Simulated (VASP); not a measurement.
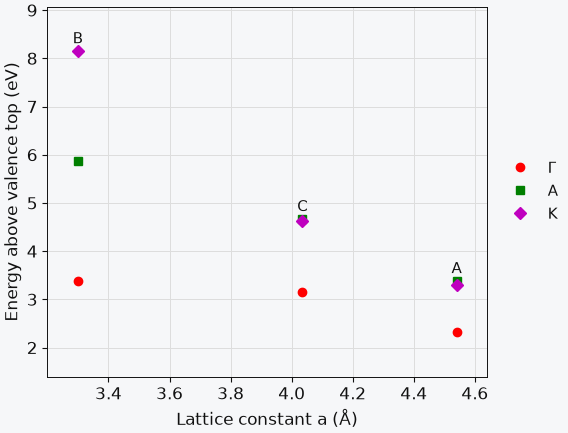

Lowest conduction level at each named k point, counted from the valence-band top at Γ, for three wurtzite crystals against the lattice constant, each in its database cell. All by VASP with LDA, without spin-orbit coupling, no moments; potentials: VASP PAW LDA potentials, release 64 (Mg, O); VASP PAW LDA potentials, release 64 (Mg, S); VASP PAW LDA potentials, release 64 (Mg, Te).

**Which letter is which compound? They are MgS, MgO and MgTe.**

A is MgTe; B is MgO; C is MgS.

**How does the value at Γ change from O to Te?**

MgO 3.39, MgS 3.16 and MgTe 2.32 eV: it falls at each step to the heavier element.

**With the valence top at Γ, which of these have their lowest conduction level there too?**

MgO, MgS and MgTe (direct among these points).

| compound | a (Å) | k mesh | Γ (eV) | A (eV) | K (eV) |
| --- | --- | --- | --- | --- | --- |
| MgO | 3.299 | 9×9×6 | 3.39 | 5.87 | 8.14 |
| MgS | 4.035 | 6×6×4 | 3.16 | 4.66 | 4.62 |
| MgTe | 4.540 | 9×9×4 | 2.32 | 3.37 | 3.29 |

LDA, GGA and most meta-GGA functionals understate gaps. The usual form of MgO is rocksalt. The cell was relaxed beforehand with PBEsol. The usual form of MgS is rocksalt. The cell was derived from a database entry in an earlier step, so it needn't be the measured one. MgTe: spin-orbit coupling is left out, which matters for Te. MgTe: the cell was derived from a database entry in an earlier step, so it needn't be the measured one. The cells aren't all at rest for this functional, so they lie at different pressures.

Wall-clock times with 4 atoms in the input: LDA single point (2 runs), 21 to 32 s each; LDA band structure, 2.2 min. They ran on one MPI rank of various Intel Xeon processors. Launch command: `mpirun -np 1 vasp_std > vasp.out`. This isn't a like-for-like benchmark. The hosts were shared with other jobs, which can slow a run.
